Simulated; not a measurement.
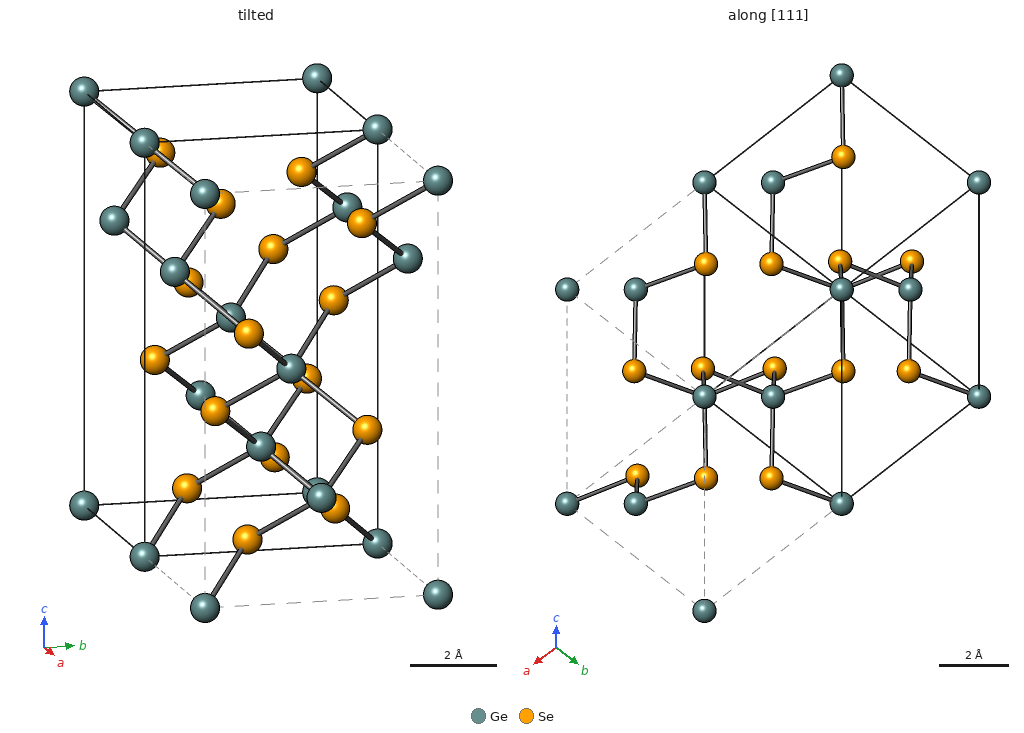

The crystal in a ball-and-stick representation, seen slightly off an axis and along [111]. A block of 2×1×1 cells is shown, with one conventional unit cell in solid outline. Cell: a = 5.638 Å, b = 5.638 Å, c = 9.944 Å, α = 90.00°, β = 90.00°, γ = 90.00°.

Describe this structure.

This is GeSe2. The symmetry is that of I-42d (No. 122), on a body-centred tetragonal lattice. The cell has 12 atoms, namely 4 Ge, 8 Se. The neighbours of Ge are four Se in a distorted tetrahedral arrangement at about 2.4 Å. Each Se atom is coordinated by two Ge in a bent arrangement at about 2.4 Å. The bonds build a three-dimensional framework.

It goes back to a structure as deposited in the Crystallography Open Database. A relaxation with the program, DFT PBE+D3(BJ), scalar-relativistic, plane waves, PAW gave the geometry drawn.

Cost: the PBE+D3(BJ) cell relaxation behind this (6 atoms in its input) took 3.3 min on one thread (processor not recorded). The program was a development build.
